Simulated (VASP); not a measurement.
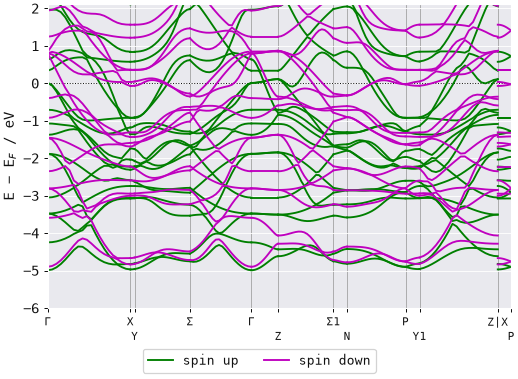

Band structure of CsFe₂As₂, space group I4/mmm (No. 139), 5 atoms in the primitive cell (a = 3.672 Å, c = 16.013 Å (tetragonal axes)). Method: PBEsol, VASP PAW PBE potentials, release 64 (Cs_sv, As, Fe), collinear spin, ferromagnetic start, no spin-orbit coupling, 7×7×7 k mesh, 520 eV cutoff, Fermi-Dirac smearing of 0.05 eV (VASP 6.6.1). Energies are counted from the Fermi level.

A metal: bands cross the Fermi level along this path. At Z the nearest levels lie 0.36 eV below and 0.11 eV above the Fermi level.

The run ends ferromagnetic, with 1.98 μB a cell. The PAW data sets were made with another functional. Spin-orbit coupling is left out, which matters for As. The magnetic state is the one that this start led to; another may lie lower. The k mesh is thin for a metal, so its Fermi level is uncertain by some hundredths of an eV. The cell is a database's computed one. Bands are joined in order of energy, so crossings between the computed points show as kinks or gaps. In reduced coordinates of the cell that was run, X is (−0.5, 0.5, 0), Y is (−0.5, 0.5, −0.026), Σ is (−0.263, 0.263, −0.263), Z is (0.5, 0.5, −0.5), Σ1 is (0.263, 0.737, −0.737), N is (0, 0.5, −0.5), P is (−0.25, 0.75, −0.25) and Y1 is (0.026, 0.974, −0.5).

Timing: the PBEsol band structure behind this (5 atoms in its input) needed 52 min of wall time on one MPI rank of AMD EPYC 9R45 (Zen 5). The command was `mpirun -np 1 vasp_std > vasp.out`. The host was shared, so the time is rough.
